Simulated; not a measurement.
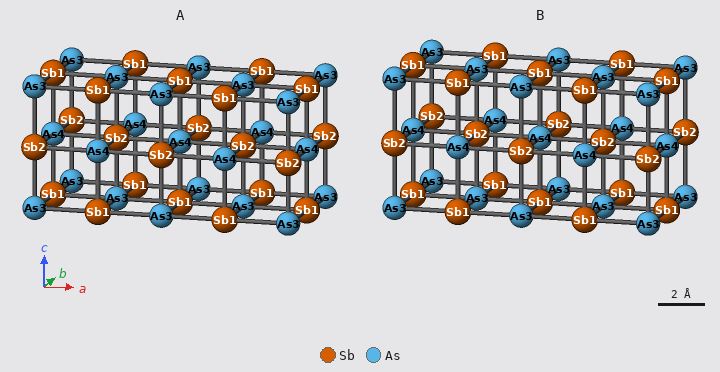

Two geometries of a crystal of SbAs (set up in Fm-3m): one is the relaxed structure, the other was perturbed away from it. Style: ball-and-stick. Shown: the conventional cell (2 times the calculation's cell), repeated 2 × 1 × 1 with one cell outlined, slightly off an axis. Lengths and directions refer to the drawn axes.

Level of theory: DFT PBEsol, scalar-relativistic, plane waves, PAW. (plane-wave cutoff 420 eV; k-point mesh 10 × 10 × 8; occupations gaussian; smearing width 0.1 eV; no spin polarisation)

Which is the distorted one, and what does the distortion cost?

Answer. Structure A is the perturbed one. Strain along c alone, −6.0 %, is applied. Symmetry leaves the atoms no freedom, so this is a single point. The energy rises by 55.9 meV per atom. The pressure goes from 0.0 to 5.9 GPa. The principal stresses (compression positive) are 13.8 GPa along c and 2.0 GPa across it. All forces vanish by symmetry. Near-neighbour distances before and after: As–Sb 2.882 → 2.709 to 2.882 Å. The space group (tolerance 0.01 Å) goes from Fm-3m (No. 225) to I4/mmm (No. 139).

Of two of the runs behind this (PBEsol single point; inputs of 4 atoms), the shorter took 16 s of wall time and the longer 20 s, on one thread (processor not recorded). The program was a development build.
